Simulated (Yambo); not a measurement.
System: zincblende InP, space group F-43m (No. 216), 2 atoms in the primitive cell; cubic a = 5.861 Å. Starting point: PBE, PseudoDojo 0.4 SR PBE stringent, no spin polarisation, no spin-orbit coupling, 4×4×4 k mesh, 1116 eV cutoff, fixed occupations (Yambo). Many-body step: GW with frequency dependence of W plasmon pole, bands in the response 163, bands in the self-energy 163, cutoff of the response matrix 6 Ry and cutoff of exchange and Vxc 82 Ry.

In PBE the smallest gap over these k points is 0.71 eV, with direct gaps of 0.71 eV at Γ, 2.47 eV at L and 4.08 eV at X.

### What does GW give?

Over the k points that were corrected, the smallest gap goes from 0.71 eV in PBE (direct at Γ) to 1.50 eV in GW (direct at Γ), a change of +0.79 eV (+111 %). Counted from the valence top, the lowest empty level moves by +0.79 eV at Γ, +0.74 eV at L and +0.43 eV at X; over the 8 points that were corrected the shifts run from +0.43 to +0.79 eV: a spread of 0.36 eV on a mean of 0.65 eV, so one scissor shift doesn't describe this level. The top filled level also moves against the valence top, by −0.22 eV at W. The quasiparticle weight (renormalisation factor) lies between 0.78 and 0.82 for the top filled and first empty levels.

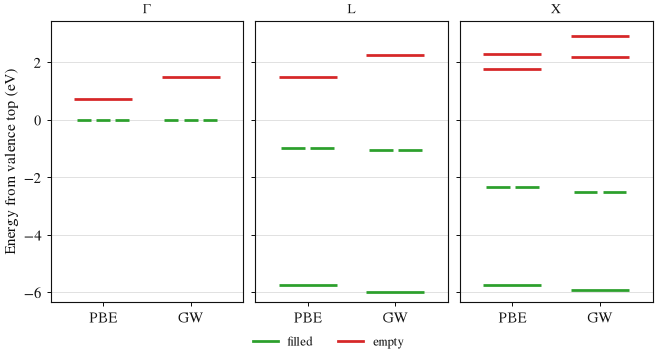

Levels at Γ, L and X in PBE and in GW, each set counted from its own valence top. Only the states that were corrected are drawn, so degenerate partners can be missing.

| k point | PBE direct gap (eV) | GW direct gap (eV) |
| --- | --- | --- |
| Γ | 0.71 | 1.50 |
| L | 2.47 | 3.29 |
| X | 4.08 | 4.70 |

The k mesh is coarse (spacing up to 0.46 Å⁻¹), so the values aren't converged. The screening block or the number of bands is too small for a converged GW gap. Between passes the levels were reset to the linearisation about the Kohn-Sham level, since this version mixes two points of expansion; the levels printed in its table differ. Spin-orbit coupling is left out, which matters for In. Bands, cutoffs and mesh are finite, so these values aren't at the basis limit.

The Yambo run behind this (2 atoms in its input) took 16 min of wall time on one thread of Arm Neoverse V2. The host was shared with other jobs, which can slow a run. The ground-state run before it isn't counted.
